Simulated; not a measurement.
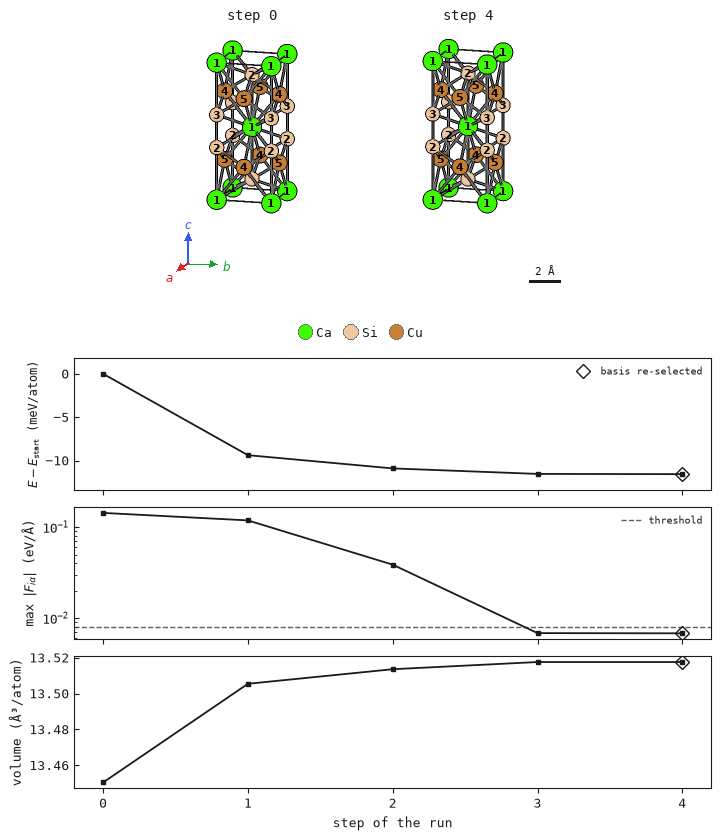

First and last geometry of a relaxation of solid CaCu₂Si₂ (set up in I4/mmm), with the history of the run. A ball-and-stick model of the conventional cell (2 times the calculation's cell), seen slightly off an axis. Lengths and directions refer to the drawn axes.

Case: relaxed at 25 GPa.

Level of theory: DFT r2SCAN, scalar-relativistic, plane waves, PAW. Set-up: plane-wave cutoff 500 eV; k-point mesh 14 × 14 × 14; occupations gaussian; smearing width 0.1 eV; target pressure 25 GPa; no spin polarisation; cell and atoms relaxed; force threshold 0.008 eV/Å; at most 50 steps.

### What do the curves and the structures tell?

It converged. The energy falls by 11.6 meV per atom in 3 accepted moves (4 points after the start). With the target pressure of 25 GPa, the enthalpy E + pV changes by −1.1 meV per atom. The largest force component goes from 0.14 to 0.0068 eV/Å. Pressure: 26.25 GPa at the start and 24.97 GPa at the end. At 1 point the geometry stayed and the basis and grid were re-selected for the new cell (energy shift of less than 0.05 meV per atom at most each time). The largest moves relative to the cell, 0.012 Å, are those of Si2 and Si3. Si3 goes along −c. Cu and Ca stay in place. The volume changes by +0.5 %, with a = b 3.790 → 3.778 Å (−0.3 %), c 9.362 → 9.468 Å (+1.1 %). Some distances before and after: Ca1–Si2 3.566 → 3.618 Å, Ca1–Cu4 3.012 → 3.029 Å, Si2–Cu4 2.257 → 2.266 Å, Ca1–Si2 (another image) 2.903 → 2.895 Å. The space group stays I4/mmm (No. 139). The run took 7.2 min on 1 thread of Arm Neoverse V1, with other jobs on the host, peak memory 0.91 GiB.
